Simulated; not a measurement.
**Geometry relaxation, with input and output: Hf₁₅TaO₃₂ (charge −1) (part 6 of 6)**

The same run, continued: Hf₁₅TaO₃₂ (defect cell, 48 atoms in the cell, total charge −1); DFT PBE, scalar-relativistic, plane waves, PAW, no spin polarisation; cutoff 420 eV, 2×2×2 k-mesh, Gaussian smearing of 0.01 eV. The structure derives from a Materials Project entry. It belongs to a series of runs on one base structure; here: Ta on a Hf site (a), charge -1, atoms relaxed at the host's cell.

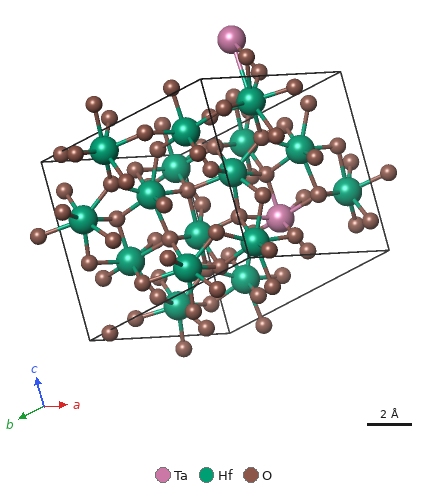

Figure 1. The geometry at step 13 of the log (ball-and-stick view of the cell of the calculation, seen at an oblique angle; bonded neighbours outside the cell are drawn too).

Key numbers

```json
{"quantity": "outcome", "value": "converged"}
{"quantity": "electrons treated", "value": "596"}
{"quantity": "free energy", "value": "−263974.7347 eV"}
{"quantity": "Fermi energy", "value": "18.018 eV"}
{"quantity": "gap on the k-point mesh", "value": "0.48 eV"}
{"quantity": "final volume", "value": "547.55 Å³"}
{"quantity": "largest force (length of the vector) at the end", "value": "0.017 eV/Å"}
{"quantity": "hardware", "value": "4 threads of Intel Xeon (Granite Rapids), 32 GiB of memory available, shared host"}
{"quantity": "wall time", "value": "5.8 min (CPU time 22 min)"}
{"quantity": "peak memory", "value": "3.8 GiB"}
```

Remarks

The cell is charged and computed with a neutralising background, so its energy and pressure depend on the cell and aren't those of a real crystal. Spin–orbit coupling is left out, which matters for Hf and Ta.
